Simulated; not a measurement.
C₈H: geometry relaxation (part 3 of 3)

Continued. System: C₈H (slab, 9 atoms in the cell). Method: DFT PBEsol, scalar-relativistic, plane waves, PAW, no spin polarisation; cutoff 420 eV, 12×4×1 k-mesh, Gaussian smearing of 0.1 eV. The structure derives from a Materials Project entry. The input holds or restrains some coordinates. It belongs to a series of runs on one base structure; here: H put at a bridge C-C site.

Geometry of the input (Å; fractional positions):
```
2.4588  0.0000  0.0000
-1.2294  8.7849  0.0000
0.0000  0.0000  25.8863
C  0.0392  0.0783  0.3284
C  0.5490  0.0979  0.3550
C  0.5685  0.1371  0.4082
C  0.0783  0.1567  0.4348
C  0.0983  0.1967  0.4884
C  0.6081  0.2162  0.5145
C  0.6289  0.2577  0.5696
C  0.1376  0.2752  0.5927
H  0.3832  0.2665  0.6267
```

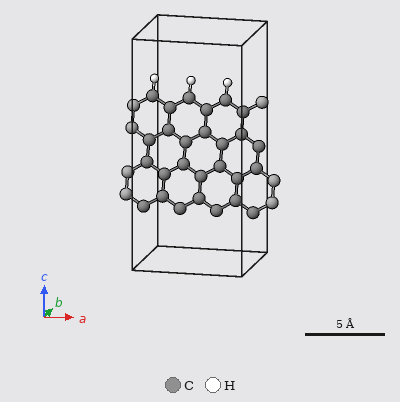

Fig. 1: The geometry at step 4 of the log (ball-and-stick view of the 3 repeat of the cell, with the vacuum cut short, seen slightly off an axis; neighbours outside the cell are drawn fainter).

**Output, continued**
```
--- Forces (eV/Å), atoms counted from 1 ---
  atom   1  C      0.00003807     0.49684143     2.01650917
  atom   2  C      0.00016346    -0.73582264    -2.99605590
  atom   3  C     -0.00014959     0.32168610     1.18466067
  atom   4  C      0.00210737    -0.09264607    -0.20321428
  atom   5  C     -0.00233839     0.00381238     0.00123385
  atom   6  C     -0.00226595    -0.00066063    -0.00571733
  atom   7  C      0.00286734     0.00125968     0.00376310
  atom   8  C     -0.00007398     0.00158209    -0.00504663
  atom   9  H     -0.00034300     0.00387951     0.00384159
  max |Σ_I F_I| component: 6.81e-5 eV/Å
--- Band table (eV; the first three rows and the last of 26) ---
  k-point 0: bands = ["-22.3691", "-21.4146", "-19.9093", "-18.0700", "-14.9953", "-12.3777", "-10.4710", "-9.5538", "-9.4134", "-9.3258", "-8.5036", "-7.8555", "-7.3965", "-7.1246", "-6.4399", "-6.2341", "-3.3283", "-0.4507", "0.0044", "0.4686", "1.0476", "1.4153", "1.4334", "2.1334", "2.2641", "2.3974"]
  k-point 1: bands = ["-22.3691", "-21.4146", "-19.9093", "-18.0700", "-14.9953", "-12.3777", "-10.4712", "-9.5538", "-9.4134", "-9.3258", "-8.5036", "-7.8555", "-7.3966", "-7.1247", "-6.4399", "-6.2342", "-3.3280", "-0.4579", "0.1194", "0.6093", "1.0588", "1.1826", "1.6643", "1.8935", "1.9625", "2.2845"]
  k-point 2: bands = ["-22.3691", "-21.4146", "-19.9093", "-18.0700", "-14.9953", "-12.3777", "-10.4712", "-9.5538", "-9.4135", "-9.3257", "-8.5035", "-7.8556", "-7.3966", "-7.1247", "-6.4401", "-6.2344", "-3.3278", "-0.4637", "0.3108", "0.6675", "1.0866", "1.2302", "1.5014", "1.5400", "1.9126", "2.2223"]
  k-point 25: bands = ["-18.1132", "-18.0748", "-17.5043", "-16.7801", "-15.7305", "-15.5673", "-14.1576", "-14.1496", "-11.2477", "-11.1048", "-10.0445", "-9.6158", "-5.7376", "-5.7096", "-5.4893", "-3.6956", "-3.4237", "-2.5122", "-1.1577", "-0.8505", "-0.4673", "3.9743", "4.5105", "5.5742", "6.1936", "6.5144"]
--- Relaxed structure (6 steps of the walk, 6 accepted, 0 SCFs on fresh bases) ---
  F+E_penalty+E_count = -1985.35373779 eV   max|allowed force component| = 5.717e-3 eV/Å
  atoms:
    - { symbol: C, position: [0.03916979500000001, 0.07833958990000002, 0.32835890920000005] }
    - { symbol: C, position: [0.5489622436000001, 0.09792448730000002, 0.35496103540000007] }
    - { symbol: C, position: [0.5685471411000002, 0.13709428230000004, 0.40816528780000005] }
    - { symbol: C, position: [0.07833958990000002, 0.15667917970000003, 0.4347674139000001] }
    - { symbol: C, position: [0.09724208716992283, 0.19428884182028197, 0.4884733790523343] }
    - { symbol: C, position: [0.6063020783100714, 0.21241236471871458, 0.5149626178354189] }
    - { symbol: C, position: [0.6244577171291974, 0.24894713669538637, 0.5691839171392468] }
    - { symbol: C, position: [0.13300172280786973, 0.2660249287122915, 0.5947543623126297] }
    - { symbol: H, position: [0.14685304998798893, 0.29363708712343217, 0.6360153972915087] }
```

**Trajectory as extended XYZ (Å, eV, eV/Å), 6 frames, from step=1 to step=6**
```
9
Lattice="2.4588 0.0000 0.0000 -1.2294 8.7849 0.0000 0.0000 0.0000 25.8863" Properties=species:S:1:pos:R:3:forces:R:3 step=1 energy=-1983.86490
C     0.0000    0.6882    8.5000    0.0011   0.5130   2.0570
C     1.2294    0.8603    9.1886    0.0007  -0.7674  -3.0617
C     1.2294    1.2044   10.5659   -0.0009   0.3070   1.2478
C     0.0000    1.3764   11.2545    0.0397  -0.0697  -0.2010
C     0.0000    1.7278   12.6441   -0.0310  -0.0964  -0.3180
C     1.2294    1.8992   13.3176    0.5099   0.4872   0.6139
C     1.2294    2.2640   14.7439   -0.0728  -0.6453  -4.5578
C     0.0000    2.4179   15.3430    2.0840  -0.3800   0.9672
H     0.6147    2.3409   16.2230   -2.5302   0.6515   3.2526
9
Lattice="2.4588 0.0000 0.0000 -1.2294 8.7849 0.0000 0.0000 0.0000 25.8863" Properties=species:S:1:pos:R:3:forces:R:3 step=2 energy=-1984.64225
C     0.0000    0.6882    8.5000    0.0033   0.5043   2.0334
C     1.2294    0.8603    9.1886    0.0107  -0.7617  -3.0248
C     1.2294    1.2044   10.5659   -0.0119   0.2756   1.1973
C     0.0000    1.3764   11.2545    0.1692  -0.0468  -0.3791
C     0.0148    1.7367   12.6351   -0.0152   0.0222  -0.2221
C     1.2476    1.9167   13.3056    0.1474   0.2050   0.5981
C     1.2364    2.2443   14.7244   -0.1791  -0.2938  -2.1646
C     0.0048    2.3791   15.3614    2.2511  -0.4016   0.8096
H     0.4836    2.3974   16.3555   -2.3760   0.4963   1.1493
9
Lattice="2.4588 0.0000 0.0000 -1.2294 8.7849 0.0000 0.0000 0.0000 25.8863" Properties=species:S:1:pos:R:3:forces:R:3 step=3 energy=-1985.14751
C     0.0000    0.6882    8.5000    0.0051   0.4980   2.0171
C     1.2294    0.8603    9.1886    0.0224  -0.7571  -2.9903
C     1.2294    1.2044   10.5659   -0.0253   0.2519   1.1485
C     0.0000    1.3764   11.2545    0.3232  -0.0196  -0.5161
C     0.0286    1.7436   12.6275    0.0685   0.0189  -0.1118
C     1.2668    1.9217   13.3003   -0.0203   0.0172   0.0189
C     1.2775    2.2295   14.6971    0.0008  -0.1801   0.1938
C     0.0549    2.3337   15.3687    1.0021   0.0178   0.2863
H     0.3166    2.4529   16.4394   -1.3761   0.1526  -0.0463
9
Lattice="2.4588 0.0000 0.0000 -1.2294 8.7849 0.0000 0.0000 0.0000 25.8863" Properties=species:S:1:pos:R:3:forces:R:3 step=4 energy=-1985.31510
C     0.0000    0.6882    8.5000    0.0055   0.4937   2.0072
C     1.2294    0.8603    9.1886    0.0252  -0.7523  -2.9807
C     1.2294    1.2044   10.5659   -0.0280   0.2639   1.1590
C     0.0000    1.3764   11.2545    0.3547   0.0407  -0.4171
C     0.0327    1.7414   12.6304    0.0392  -0.0001   0.0948
C     1.2712    1.9113   13.3124   -0.1472  -0.1491  -0.0801
C     1.2854    2.1962   14.7170    0.0558   0.1616   0.3500
C     0.0626    2.3261   15.3875    0.0988  -0.0339   0.5177
H     0.1343    2.5003   16.4889   -0.4040  -0.0284  -0.6502
9
Lattice="2.4588 0.0000 0.0000 -1.2294 8.7849 0.0000 0.0000 0.0000 25.8863" Properties=species:S:1:pos:R:3:forces:R:3 step=5 energy=-1985.35329
C     0.0000    0.6882    8.5000    0.0004   0.4988   2.0178
C     1.2294    0.8603    9.1886    0.0019  -0.7378  -3.0002
C     1.2294    1.2044   10.5659   -0.0020   0.3202   1.1866
C     0.0000    1.3764   11.2545    0.0268  -0.0770  -0.2130
C     0.0025    1.7090   12.6442   -0.0036  -0.0121   0.0127
C     1.2324    1.8669   13.3301   -0.0039   0.0093   0.0436
C     1.2338    2.1814   14.7370   -0.0046  -0.0279  -0.1121
C     0.0047    2.3260   15.3981   -0.0040  -0.0059  -0.0157
H     0.0066    2.5572   16.4664   -0.0108   0.0281   0.0792
9
Lattice="2.4588 0.0000 0.0000 -1.2294 8.7849 0.0000 0.0000 0.0000 25.8863" Properties=species:S:1:pos:R:3:forces:R:3 step=6 energy=-1985.35374
C     0.0000    0.6882    8.5000    0.0000   0.4968   2.0165
C     1.2294    0.8603    9.1886    0.0002  -0.7358  -2.9961
C     1.2294    1.2044   10.5659   -0.0001   0.3217   1.1847
C     0.0000    1.3764   11.2545    0.0021  -0.0926  -0.2032
C     0.0002    1.7068   12.6448   -0.0023   0.0038   0.0012
C     1.2296    1.8660   13.3305   -0.0023  -0.0007  -0.0057
C     1.2294    2.1870   14.7341    0.0029   0.0013   0.0038
C     0.0000    2.3370   15.3960   -0.0001   0.0016  -0.0050
H     0.0001    2.5796   16.4641   -0.0003   0.0039   0.0038
```

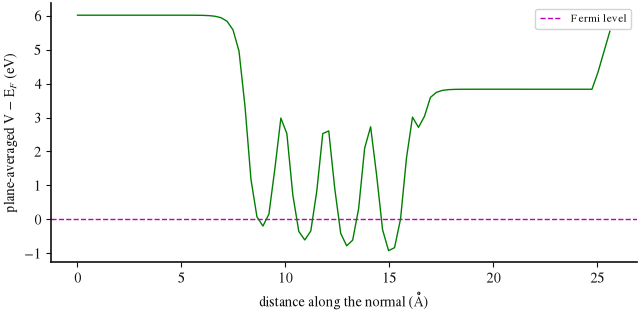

Fig. 2: Plane average of the electrostatic potential energy of an electron across the cell, from the Fermi level. The vacuum level lies 3.83 eV above the Fermi level on the upper side and 6.02 eV on the lower.

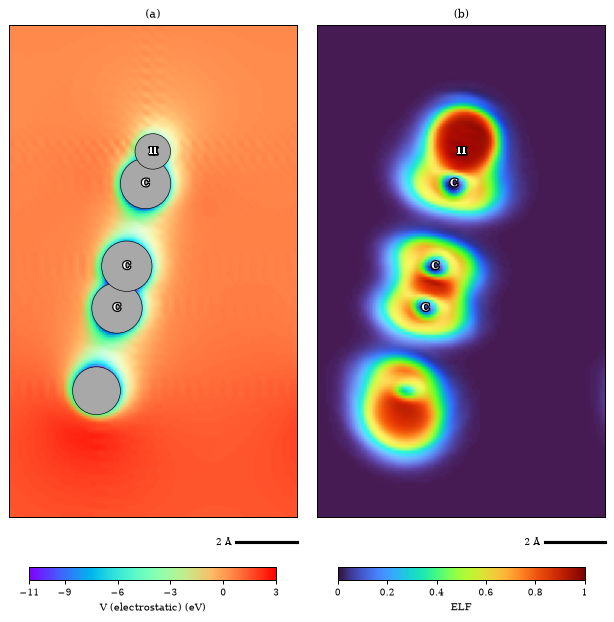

Fig. 3: (a) electrostatic potential (local pseudopotential plus Hartree) felt by an electron; (b) ELF on the (100) plane of the calculation cell, a cut from vacuum to vacuum. Grey discs, where drawn, cover atomic cores. In a PAW calculation such maps are meaningful between the atoms, not at the nuclei.

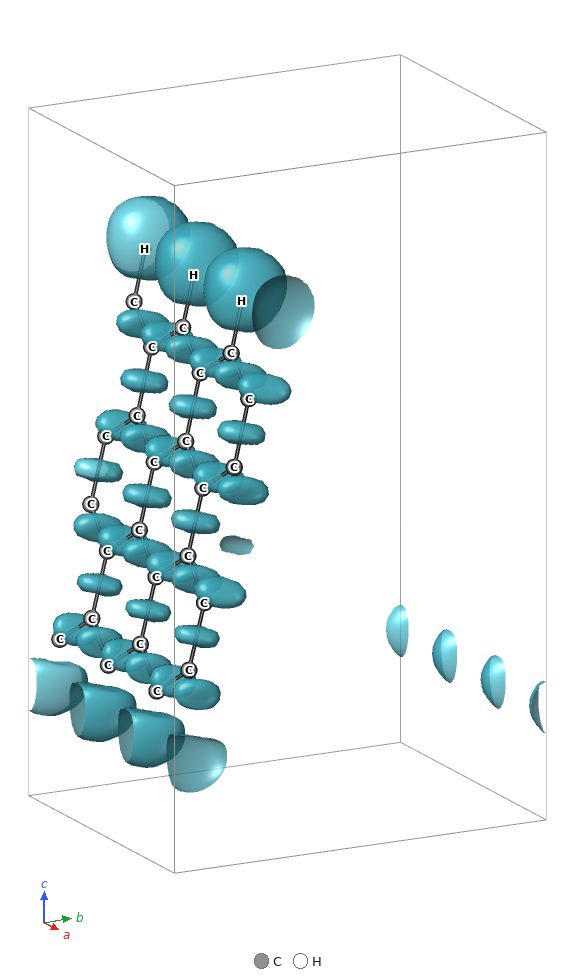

Fig. 4: Isosurface of the electron localisation function at 0.85 (cyan), seen slightly off an axis. Core shells and regions of very low density are left out. Sticks mark near contacts. Values along some short contacts: C–H (1.10 Å): the ELF climbs to about 1 towards the hydrogen; a covalent bond by its length.

**Results in brief**

- outcome: converged under the restraints of the input
- electrons treated: 33
- free energy: −1985.3537 eV
- work function, top face: 3.83 eV
- work function, bottom face: 6.02 eV
- Fermi energy: −3.379 eV
- gap on the k-point mesh: none (metallic)
- final volume: 559.15 Å³
- work function (upper face): 3.83 eV
- largest force (length of the vector) at the end, held atoms and coordinates included: 3.085 eV/Å
- hardware: 2 threads of Intel Xeon (Granite Rapids), 32 GiB of memory available, shared host
- wall time: 68 s (CPU time 2.2 min)
- peak memory: 0.86 GiB

The program warns: the exchange-correlation potential is rough where the density is thin.
